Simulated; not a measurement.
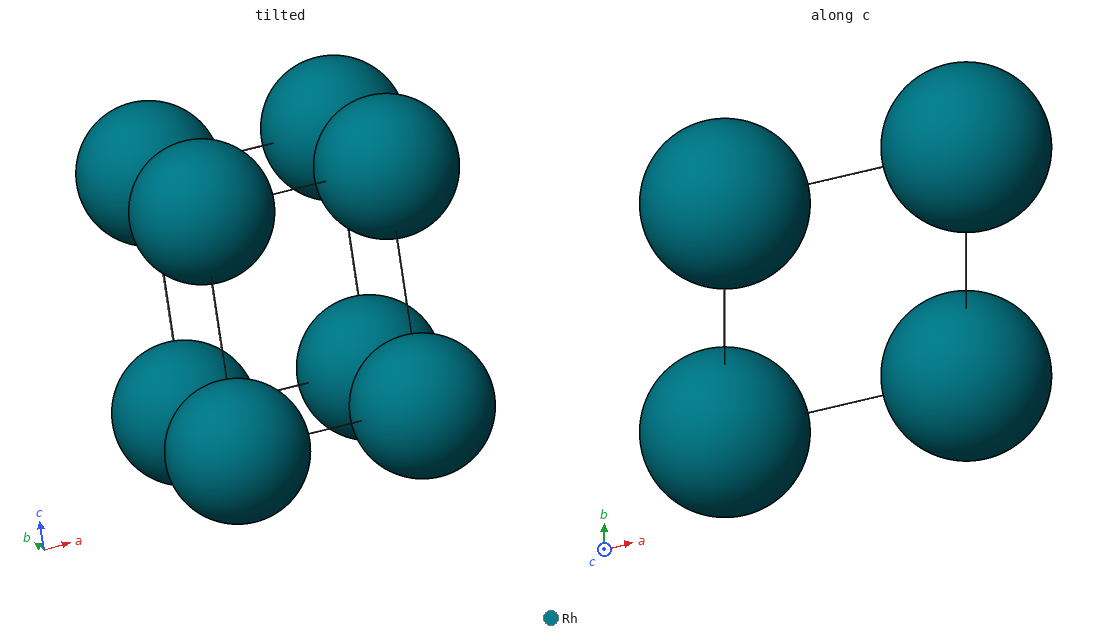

Structure drawing (spheres-only), viewed slightly off an axis and along the c axis. One simulation cell is outlined, and atoms on its boundary appear in each equivalent place.

This input was run:
```yaml
crystal:
  lattice:
    - [-0.1457505331, 1.6545293633, 1.6740580936]
    - [2.1233175742, 0.0030577646, 1.525249796]
    - [2.3213679096, 1.703771401, -0.1949925708]
  atoms:
    - { symbol: Rh, position: [0.0, 0.0, 0.0] }
basis:
  ecutwfc: 420
kpoints:
  mp_grid: { grid: [16, 16, 16] }
hamiltonian:
  xc: pbesol
scf:
  occupations: { method: gaussian, width: 0.15 }
output:
  forces: true
  stress: true
  eigenvalues: true
```
Run as:
```sh
dft run input.yaml --threads 2 --pin off --max-ram 5120MiB --backend cpu --events-out ev --progress --plain --runs-dir out
```

The calculation: DFT PBEsol, scalar-relativistic, plane waves, PAW, with a 420 eV plane-wave basis, a 16×16×16 sampling of the Brillouin zone, Gaussian smearing of 0.15 eV, no spin polarisation.

### Metal or not?

A metal: bands cross the Fermi level.

### Would the cell expand or shrink if it could?

The computed pressure is 36.7 GPa (compressed: it would expand). The stress isn't hydrostatic: its largest component is 65.3 GPa in size.

Its origin is a structure as deposited in the Crystallography Open Database. The cell was then strained or its atoms displaced on purpose. The program was used for an electronic-structure calculation on it.

At this level of theory the run's own cell isn't at rest (compressed, at 37 GPa), so its distances can differ from those at equilibrium, the more so the softer the solid.

The PBEsol single point behind this took 7.1 s of wall time on 2 threads of Intel Xeon Platinum 8488C (Sapphire Rapids), with a peak memory of 0.68 GiB. The host was shared with other jobs. The program was a development build.
